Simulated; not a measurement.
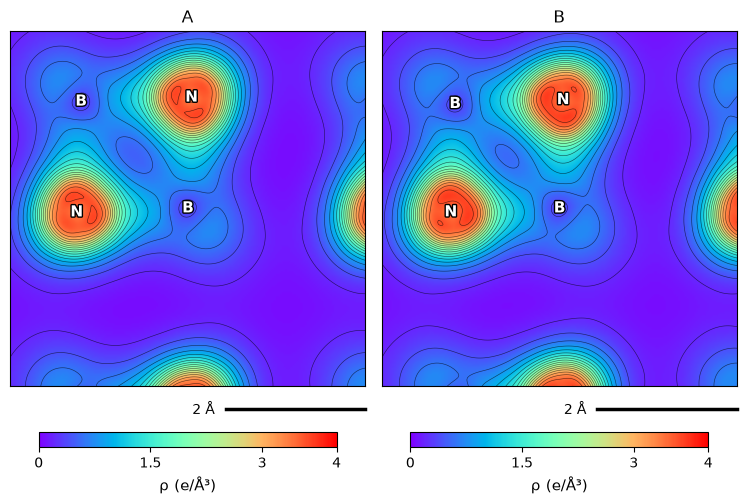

BN. The valence electron density of two cells that differ in size and shape, on the (001) plane of each (indices in the axes of the calculation cell), at one length scale and on one colour scale: A has 6.0 Å³ an atom and B 5.7.

Space group P4₂/mnm; a point of a scan over the structure, not its minimum; a cell that goes back to a database of computed crystals (as listed there, or changed since), not necessarily the ambient phase; PAW files of the earlier set (soft_1).

Computed with an electronic-structure code, DFT PBE, scalar-relativistic, plane waves, PAW.

In a PAW calculation such maps are meaningful between the atoms, not at the nuclei.

The larger cell:

```yaml
crystal:
  lattice:
    - [4.38950, 0.00000, 0.00000]
    - [0.00000, 4.38950, 0.00000]
    - [0.00000, 0.00000, 2.47270]
  atoms:
    - { symbol: B, position: [0.17428, 0.82572, 0.50000] }
    - { symbol: B, position: [0.32572, 0.32572, 0.00000] }
    - { symbol: B, position: [0.67428, 0.67428, 0.00000] }
    - { symbol: B, position: [0.82572, 0.17428, 0.50000] }
    - { symbol: N, position: [0.81261, 0.81261, 0.50000] }
    - { symbol: N, position: [0.31261, 0.68739, 0.00000] }
    - { symbol: N, position: [0.68739, 0.31261, 0.00000] }
    - { symbol: N, position: [0.18739, 0.18739, 0.50000] }
```

The smaller cell: a = 4.290 Å, b = 4.290 Å, c = 2.473 Å, α = 90.00°, β = 90.00°, γ = 90.00°.

What changes from the larger cell to the smaller?

From the larger cell to the smaller, one B–N contact goes from 1.59 to 1.55 Å, and the density at its midpoint from 1.3 to 1.4 e/Å³; the pressure goes from 18 to 38 GPa; the Kohn–Sham gap goes from 4.8 eV to 4.7 eV.

Run times: of two timed runs behind this (PBE single point; inputs of 8 atoms), the shorter took 6.9 s of wall time and the longer 7.8 s, on 2 threads of Arm Neoverse N1. Launch command: `dft run input.yaml --threads 2 --pin off --max-ram 4096MiB --backend cpu --events-out ev --progress --plain --runs-dir out`. The hosts were shared, so the times are rough. The program was a development build.
